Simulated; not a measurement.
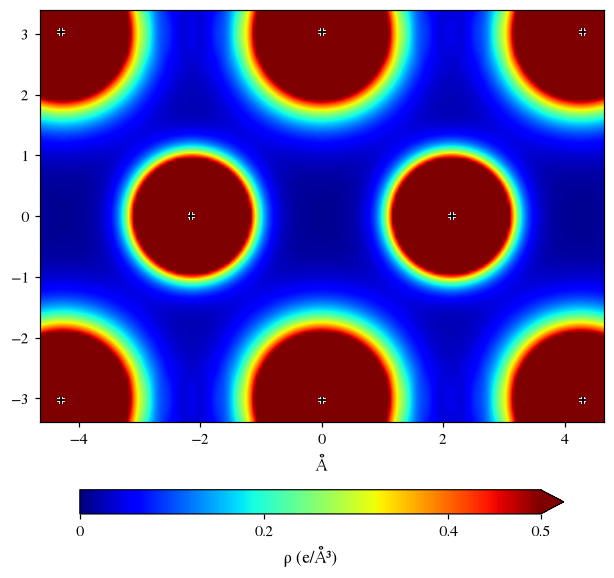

The valence pseudo-density on a plane through atoms (crosses mark nuclei in the plane).

These are results of an electronic-structure code, Kohn-Sham DFT of a periodic cell, HSE06 form with a typed share of exact exchange, built-in PAW, not measurements.

Candidates:
A. LiF, a = 4.03 Å, b = 4.03 Å, c = 4.03 Å, α = 90.00°, β = 90.00°, γ = 90.00°. Space group Fm-3m.
B. KI, a = 4.29 Å, b = 4.29 Å, c = 4.29 Å, α = 90.00°, β = 90.00°, γ = 90.00°. Space group Pm-3m; a cell that goes back to a database of computed crystals (as listed there, or changed since), not necessarily the ambient phase.

> Which system is this?

Candidate B: KI on the (011) plane of the conventional cell, which holds I and K. K–I (3.72 Å): ρ is about 0.06 e/Å³ halfway, with its minimum of 0.05 e/Å³ about 1.6 Å from K.

Of two timed runs behind this (inputs of 2 atoms), the shorter took 9.5 s of wall time and the longer 10 s, on 2 threads of AMD EPYC 7571 or Intel Xeon 6975P-C (Granite Rapids). The hosts were shared, so the times are rough. The program was a development build.
